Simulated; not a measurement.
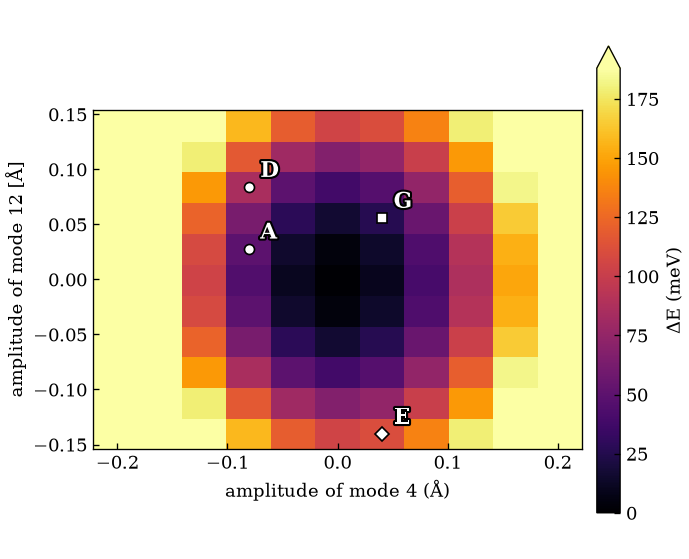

Nb2O5 (C2/m, No. 12; 7 atoms in the cell). The energy is mapped over two normal modes frozen in (zone-centre modes of the 7-atom cell of this scan). Coordinates scanned: (1) amplitude of mode 4 (122 cm⁻¹), largest displacement; (2) amplitude of mode 12 (294 cm⁻¹), largest displacement. Nothing is relaxed (the cell and all other modes fixed). The scan uses an 11 × 11 grid; 66 points were computed and 55 follow by symmetry. Points are written as (first, second). Energies: meV per cell, counted from the lowest grid point. Theory: DFT PBE, scalar-relativistic, plane waves, PAW. Settings: cutoff 520 eV, k-mesh 8×8×8, gaussian smearing 0.05 eV, no spin polarisation.

The picture shows one coloured cell a grid point, one colour for all values above the top of the scale, lettered points.

Question: What kind of point is each of A, D, G: minimum, saddle, maximum or slope?

Answer: A: on a slope; D: on a slope; G: on a slope. (In these two coordinates alone; a stationary point may lie a little off the grid point.)

Question: Rank the lettered points by energy, lowest first.

Answer: G (26 meV), A (49 meV), D (85 meV), E (111 meV).

PAW datasets: the set soft_1.

Timing: the run behind this (7 atoms in its input) took 17 min of wall time on 4 threads of Arm Neoverse V2. Command: `dft run input.yaml --threads 4 --pin off --max-ram 8192MiB --backend cpu --events-out ev --progress --plain --runs-dir out`. The host was shared, so the time is rough. The program was a development build.
